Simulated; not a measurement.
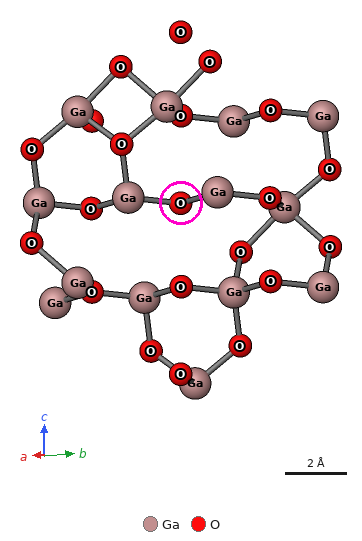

Perfect Ga2O3. Style: ball-and-stick. Shown: the atoms within 6.0 Å of one point, in a slice 3.4 Å thick across the line of sight, along [110].

Level of theory: DFT PBEsol, scalar-relativistic, plane waves, PAW. Settings: plane-wave cutoff 420 eV; k-point mesh 2 × 2 × 2; occupations gaussian; smearing width 0.01 eV; mesh shifted by (0.5, 0.5, 0.5); collinear spin. The cell is small and the k-mesh coarse, so the numbers are rough. The axes drawn are those of the host's conventional cell.

An oxygen atom is replaced by nitrogen at the ringed place, in charge state 0. The supercell has 40 sites, and the atoms are relaxed at the host's cell.

Question: How do the neighbours respond?

Answer: In the host the O atom has 3 Ga at 1.84 to 1.94 Å; the N atom ends with 3 Ga at 1.87 to 1.94 Å. Of the host's atoms, an oxygen atom moves furthest from its site, by 0.13 Å. The cell's net moment is 1.00 μB. Relaxing the atoms from the host's sites lowers the energy by 0.09 eV. At a tolerance of 0.02 Å the relaxed supercell has space group P1.

The relaxed defect, seen from the same direction:

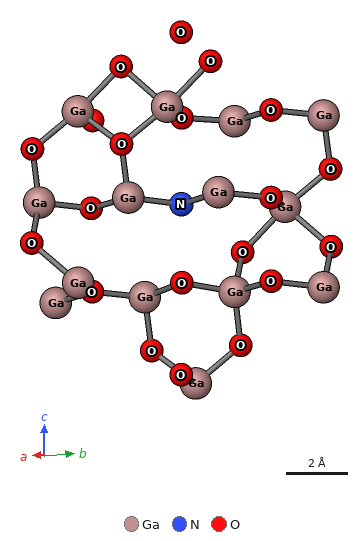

Wall-clock times with 40 atoms in the input, where recorded: PBEsol single point, 22 s on 4 threads of Intel Xeon at 2.5 GHz (Skylake/Cascade Lake); PBEsol relaxation, 4.1 min on 4 threads of Arm Neoverse V1. The times give a sense of scale, and aren't a controlled comparison. The machines were shared, and the program was a development build.
